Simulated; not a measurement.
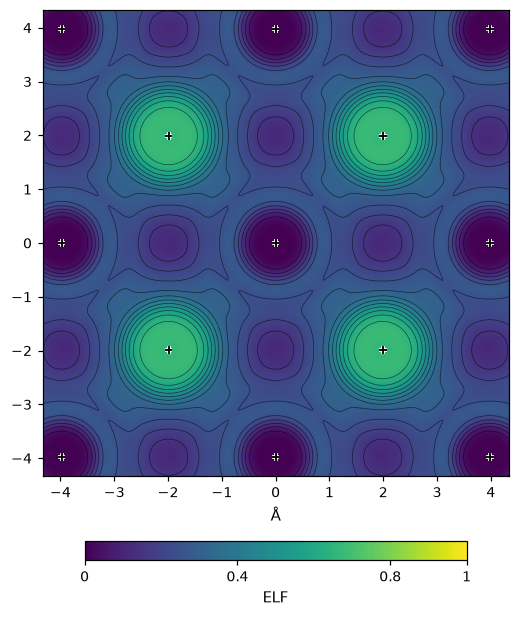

The ELF on a plane through atoms (crosses mark nuclei in the plane).

Method: DFT LDA, scalar-relativistic, plane waves, PAW.

Candidates:
A. Cu$_{3}$Pd, a = 3.61 Å, b = 3.61 Å, c = 3.61 Å, α = 90.00°, β = 90.00°, γ = 90.00°. Space group Pm-3m; computed without spin polarisation.
B. SnPt$_{3}$, a = 3.98 Å, b = 3.98 Å, c = 3.98 Å, α = 90.00°, β = 90.00°, γ = 90.00°. Space group Pm-3m.

**Which system is this?**

Candidate B: SnPt$_{3}$ on the (100) plane of the conventional cell, which holds Sn and Pt. Sn–Pt (2.81 Å): the ELF is about 0.30 at the midpoint: no shared electron pair shows on this line.

Cost: of two timed runs behind this (LDA cell relaxation), the shorter took 40 s of wall time and the longer 85 s, on one thread of Intel Xeon Platinum 8259CL (Skylake/Cascade Lake) or Intel Xeon Platinum 8375C (Ice Lake). Shared hosts; development build.
